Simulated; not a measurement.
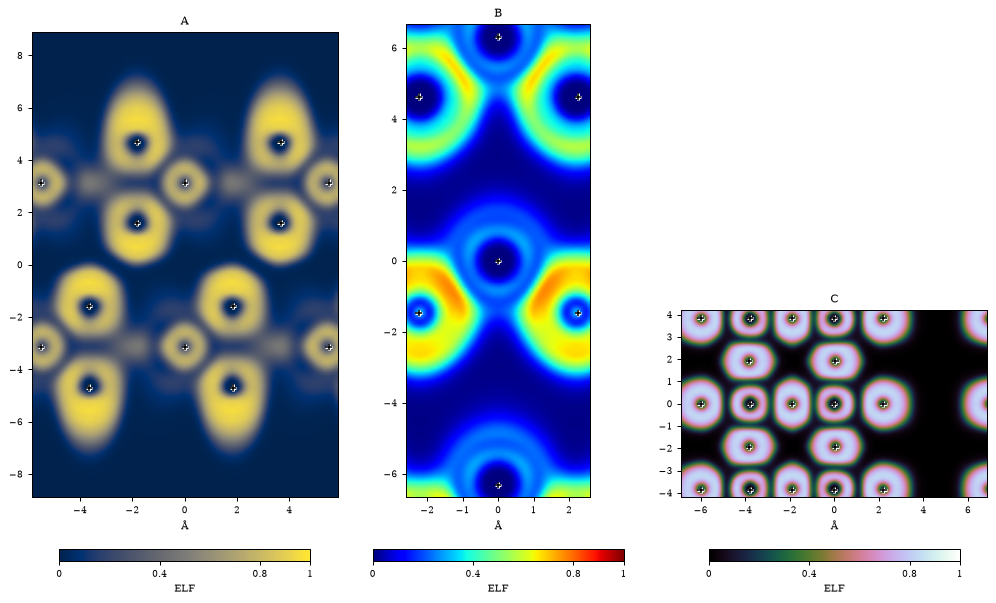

The electron localisation function of 3 systems, each on a plane through atoms (crosses mark nuclei in the plane).

The calculation used DFT, r2SCAN, plane waves, PAW.

System 1: Ta2O5, the (100) plane of the conventional cell. Space group Cmmm; a structure from a database of computed crystals, not necessarily the ambient phase; started from the database structure prototype, which need not be the ambient phase.

```yaml
crystal:
  lattice:
    - [3.83784, 0.00000, -0.02990]
    - [0.10164, 0.00000, 13.03342]
    - [0.00000, -3.85785, 0.00000]
  atoms:
    - { symbol: Ta, position: [0.00000, 0.14572, 0.00000] }
    - { symbol: Ta, position: [0.50000, 0.64572, 0.00000] }
    - { symbol: Ta, position: [0.50000, 0.35428, 0.00000] }
    - { symbol: Ta, position: [0.00000, 0.85428, 0.00000] }
    - { symbol: O, position: [0.00002, 0.14948, 0.50000] }
    - { symbol: O, position: [0.50002, 0.64948, 0.50000] }
    - { symbol: O, position: [0.49999, 0.35052, 0.50000] }
    - { symbol: O, position: [0.99999, 0.85052, 0.50000] }
    - { symbol: O, position: [0.50000, 0.18510, 0.00000] }
    - { symbol: O, position: [0.00000, 0.68510, 0.00000] }
    - { symbol: O, position: [0.00000, 0.31490, 0.00000] }
    - { symbol: O, position: [0.50000, 0.81490, 0.00000] }
    - { symbol: O, position: [0.00000, 0.00000, 0.00000] }
    - { symbol: O, position: [0.50000, 0.50000, 0.00000] }
```

System 2: In2SbAs, the (010) plane of the conventional cell. Space group P-4m2; started from the ordered alloy on zincblende lattice prototype, which need not be the ambient phase.

```cif
data_structure
_symmetry_space_group_name_H-M 'P 1'
_symmetry_Int_Tables_number 1
_cell_length_a 4.4862
_cell_length_b 4.4862
_cell_length_c 12.6376
_cell_angle_alpha 90.000
_cell_angle_beta 90.000
_cell_angle_gamma 90.000
_cell_volume 254.35
loop_
_atom_site_label
_atom_site_type_symbol
_atom_site_fract_x
_atom_site_fract_y
_atom_site_fract_z
_atom_site_occupancy
As1 As 0.50000 0.00000 0.11593 1
In1 In 0.50000 0.50000 0.00000 1
As2 As 0.00000 0.50000 0.88407 1
In2 In 0.00000 0.00000 0.76768 1
Sb1 Sb 0.50000 0.00000 0.63367 1
In3 In 0.50000 0.50000 0.50000 1
Sb2 Sb 0.00000 0.50000 0.36633 1
In4 In 0.00000 0.00000 0.23232 1
```

System 3: MoS2 (slab), the (110) plane of the calculation cell, a cut from vacuum to vacuum. Started from the bilayer, stacking A'B prototype, which need not be the ambient phase; computed without spin polarisation.

Match each panel to its system.

Answer. Panel A is system 3, MoS2: the plane holds Mo and S. Mo–S (2.40 Å): the ELF peaks at about 0.85 in the valence shell of S, 0.8 Å from its nucleus, and is about 0.45 at the midpoint. Panel B is system 2, In2SbAs: the plane holds In, As and Sb. In–As (2.68 Å): the ELF peaks at about 0.75 between the atoms (a covalent bond). Panel C is system 1, Ta2O5: the plane holds Ta and O. Ta–O (1.90 Å): the ELF peaks at about 0.80 in the valence shell of O, 0.6 Å from its nucleus, and drops to about 0.25 between the two atoms: no shared electron pair shows on this line.

Cost: 3 timed runs behind this (r2SCAN single point; inputs of 6 to 8 atoms) took 14 to 25 s of wall time each, on 4 threads of Arm Neoverse V1 or Arm Neoverse V2. Launch command of the longest: `dft run input.yaml --threads 4 --pin off --max-ram 6451MiB --backend cpu --events-out ev --progress --plain --runs-dir out`. The hosts were shared, and the program was a development build.
